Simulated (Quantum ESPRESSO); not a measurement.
# Energy of AlN along an even scaling of the cell

System: AlN (P6₃/mmc, 4 atoms in the cell).
Method: Kohn-Sham DFT of a periodic cell, PBE, SSSP 1.3 efficiency PBE, no spin polarisation (Quantum ESPRESSO 7.5).

The 7 runs differ only in the geometry, by an even scaling of the cell at fixed fractional positions. The structure derives from a Materials Project entry.

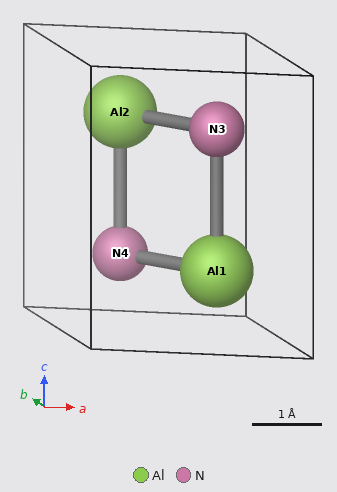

Figure 1. The structure of run 4 (ball-and-stick view of the cell of the calculation, seen slightly off an axis; atoms are numbered from 1 in the order of the input).

**Input of run 4**
```
&CONTROL
  calculation = 'scf'
  prefix = 'pwscf'
  outdir = './tmp'
  pseudo_dir = './pseudo'
  tprnfor = .true.
  tstress = .true.
  disk_io = 'nowf'
/
&SYSTEM
  ibrav = 0
  nat = 4
  ntyp = 2
  ecutwfc = 60
  ecutrho = 480
  nbnd = 14
  occupations = 'smearing'
  smearing = 'fd'
  degauss = 0.00367493
/
&ELECTRONS
  conv_thr = 8d-10
  electron_maxstep = 120
  mixing_beta = 0.5
/
ATOMIC_SPECIES
Al    26.9815 Al.pbe-n-kjpaw_psl.1.0.0.UPF
N     14.0070 N.pbe-n-radius_5.UPF
CELL_PARAMETERS angstrom
   3.3121157418    0.0000000000    0.0000000000
  -1.6560578709    2.8683763727    0.0000000000
   0.0000000000    0.0000000000    4.1875630000
ATOMIC_POSITIONS crystal
Al     0.6666666667    0.3333333333    0.2500000000
Al     0.3333333333    0.6666666667    0.7500000000
N      0.6666666667    0.3333333333    0.7500000000
N      0.3333333333    0.6666666667    0.2500000000
K_POINTS automatic
9 9 7 0 0 0
```

Command:
```bash
OMP_NUM_THREADS=1 pw.x -in pw.in > pw.out
```

Lattice vectors (Å) and fractional positions of run 4:
```
   3.312116    0.000000    0.000000
  -1.656058    2.868376    0.000000
   0.000000    0.000000    4.187563
Al  0.666667  0.333333  0.250000
Al  0.333333  0.666667  0.750000
N   0.666667  0.333333  0.750000
N   0.333333  0.666667  0.250000
```

Run 6 differs from it as follows:
```diff
-   3.3121157418    0.0000000000    0.0000000000
-  -1.6560578709    2.8683763727    0.0000000000
-   0.0000000000    0.0000000000    4.1875630000
+   3.3557012103    0.0000000000    0.0000000000
+  -1.6778506052    2.9061224957    0.0000000000
+   0.0000000000    0.0000000000    4.2426688325
```

**Results, with one run withheld**

| run | volume per atom (Å³) | free energy per atom, from the lowest run given (meV) | pressure (GPa) | gap on the mesh (eV) |
| --- | --- | --- | --- | --- |
| 1 | 9.349 | 27.99 | 14.98 | 3.73 |
| 2 | 9.548 | 12.48 | 9.58 | 3.58 |
| 3 | 9.747 | 3.36 | 4.71 | 3.42 |
| 4 | 9.946 | 0.00 | 0.29 | 3.27 |
| 5 | 10.145 | 1.88 | −3.72 | 3.12 |
| 6 | 10.344 | ? | ? | ? |
| 7 | 10.543 | 19.38 | −10.62 | 2.83 |

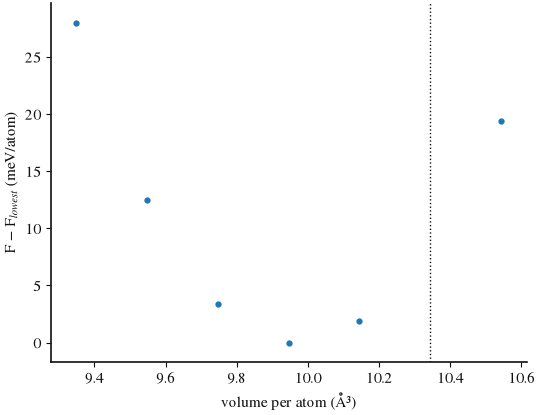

Figure 2. Free energy per atom of the runs given; the dotted line marks run 6.

Estimate the energy of run 6 from the others.

A cubic polynomial in V^(−2/3) (the Birch–Murnaghan form), fitted to the 6 runs given, misses them by under 0.01 meV per atom. With x = V^(−2/3) − 0.21738 Å⁻², it reads F = 0.68454 + 949.67 x + 3.1251e+05 x² − 17808 x³ (meV per atom). At run 6 it gives 8.49 meV per atom, and the run itself gives 8.49. The slope of the fit gives a pressure −dF/dV of −7.10 GPa there, and the run prints −7.34 GPa. The two needn't agree exactly: the fit is approximate, and the printed stress is taken on a finite basis. The fit has its minimum at 9.971 Å³ per atom, where V d²F/dV² gives 208 GPa. Cell shape and fractional positions are held, so this is the stiffness under even scaling; the relaxed bulk modulus wasn't computed. The gap on the mesh goes, without turning, from 3.73 eV in run 1 to 2.83 eV in run 7; run 6 has 2.98 eV. These are gaps of this functional on this mesh, which can miss the band edges; they aren't the measured gap.

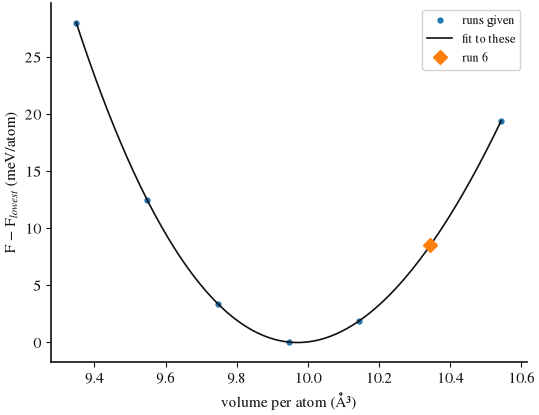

Figure 3. The fit and the withheld run.

**Some lines of the output (run 6)**
```
[...]
     total energy              =    -119.75880480 Ry
     total energy              =    -119.75924661 Ry
     total energy              =    -119.75918289 Ry
     total energy              =    -119.75919169 Ry
     total energy              =    -119.75919783 Ry
     total energy              =    -119.75919811 Ry
     total energy              =    -119.75919797 Ry
     total energy              =    -119.75919799 Ry
     total energy              =    -119.75919798 Ry
     the Fermi energy is     9.6630 ev
!    total energy              =    -119.75919799 Ry
     The total energy is F=E-TS. E is the sum of the following terms:
     Computing stress (Cartesian axis) and pressure
          total   stress  (Ry/bohr**3)                   (kbar)     P=      -73.38
```

Run times: 7 timed runs behind this (PBE single point; inputs of 4 atoms) needed 44 to 57 s of wall time each (median 50 s), on one thread of Arm Neoverse V1. The hosts were shared, so the times are rough.
